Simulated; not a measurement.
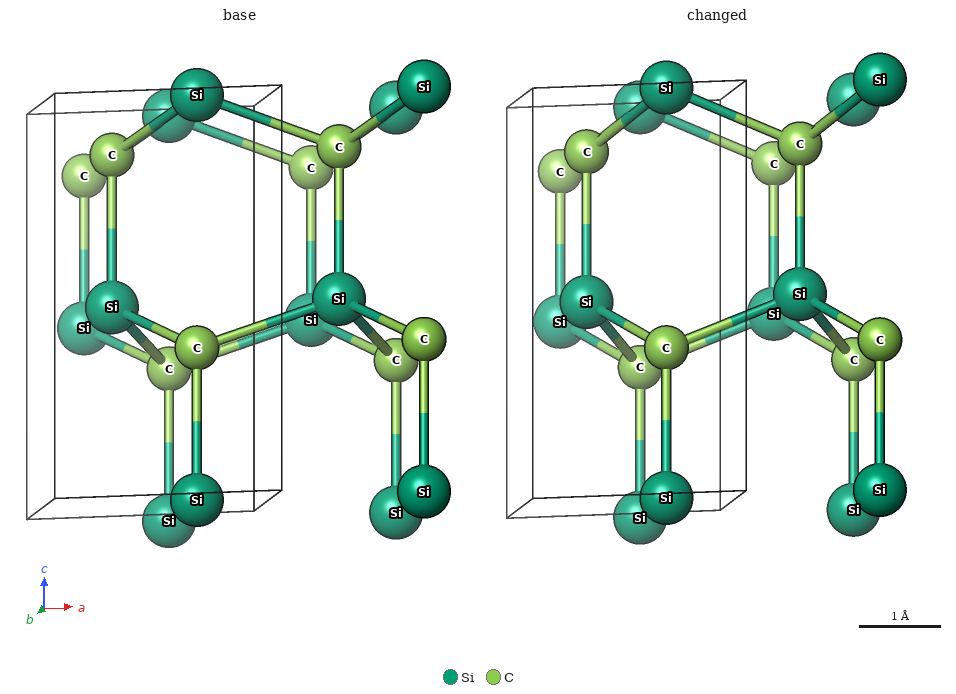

Left: crystalline SiC (set up in P6_3mc). Right: the same structure after one change, at the same scale. Style: ball-and-stick. Shown: the cell of the calculation, repeated 2 × 2 × 1 with one cell outlined, from a free direction.

Computed with an electronic-structure code, DFT PBE, scalar-relativistic, plane waves, PAW. Settings: plane-wave cutoff 420 eV; k-point mesh 12 × 12 × 6; occupations gaussian; smearing width 0.02 eV; no spin polarisation.

What was changed?

Answer. Biaxial strain in the a–b plane, −6.0 %, is applied. The c axis and the atoms are relaxed.

And its effect?

Answer. The energy rises by 157 meV per atom. Pressure: 0.0 GPa before, 29.7 GPa after. The principal stresses (compression positive) are 0.0 GPa along c and 44.6 GPa across it. The gap on the k-mesh goes from 2.31 to 1.35 eV. The volume changes by −10.5 %, with a = b 3.092 → 2.906 Å (−6.0 %), c 5.074 → 5.141 Å (+1.3 %). The largest moves relative to the cell, 0.025 Å, are those of Si and C atoms. Largest moves by element: C 0.025 Å, Si 0.025 Å. Among the bonded contacts that change: C–Si 1.893 → 1.814 Å, C–Si 1.907 → 1.882 Å. The space group stays P6_3mc (No. 186).

Wall time of the runs with 4 atoms in the input, where recorded: PBE single point, 3 s on one thread of Arm Neoverse V2; PBE cell relaxation, 35 s on one thread of Arm Neoverse V1. The times give a sense of scale, and aren't a controlled comparison. The hosts were shared, so the times are rough. The program was a development build.
